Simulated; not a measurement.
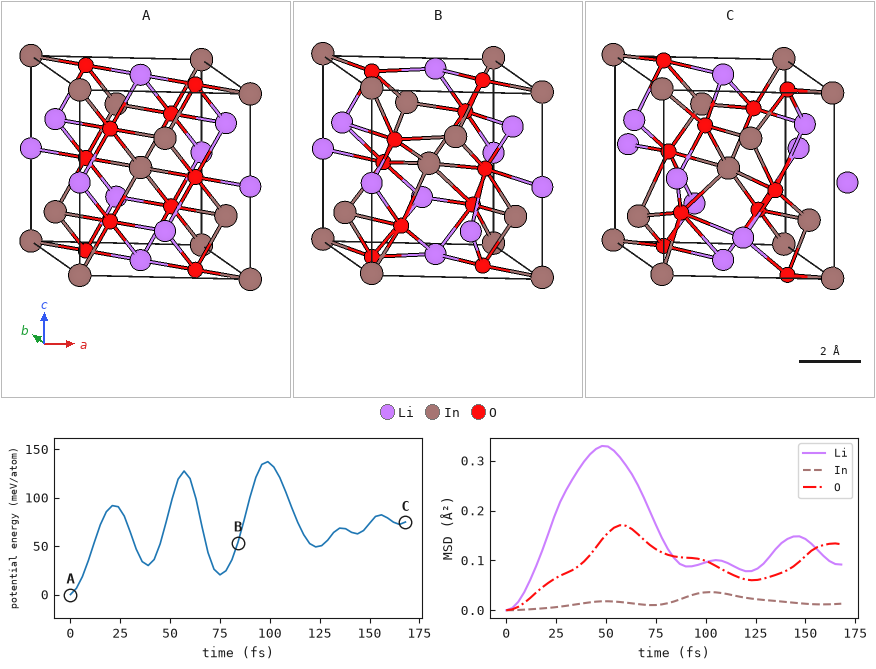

A Born-Oppenheimer molecular dynamics run of a 16-atom cell of LiInO$_{2}$ (set up in I4_1/amd), 168 fs long. Frames (A at 0 fs, B at 84 fs, C at 168 fs) and the history of the run. The picture is a ball-and-stick view of the simulation cell, seen slightly off an axis. Bonds to atoms that aren't drawn are left out.

These are results of DFT PBE, scalar-relativistic, plane waves, PAW, not measurements. Set-up: plane-wave cutoff 420 eV; k-point mesh 2 × 2 × 2; Fermi-Dirac smearing 0.103 eV; volume 1.04 times that of the reference crystal; Langevin thermostat (NVT); set temperature 1200 K; time step 3 fs; friction 0.005 per fs.

Describe the run.

Answer. In the second half of the run the atoms are, in the root-mean-square, this far from where they began (common drift taken out): Li 0.32 Å, O 0.31 Å, In 0.15 Å. The run lasts only 168 fs, too short to tell vibration from diffusion. The mean temperature in the second half is 1049 K (standard deviation 199 K). The potential energy in the second half lies on average 80.9 meV per atom above the first frame. The mean pressure there is 1.4 GPa. The time step of 3 fs is long for the fastest vibrations here (lightest element lithium).

Cost: the PBE dynamics run behind this (16 atoms in its input) took 96 s (wall time) on 4 threads of Arm Neoverse V1. Launch command: `dft run input.yaml --threads 4 --pin off --max-ram 5120MiB --backend cpu --events-out ev --progress --plain --runs-dir out`. The host was shared with other jobs. The program was a development build.
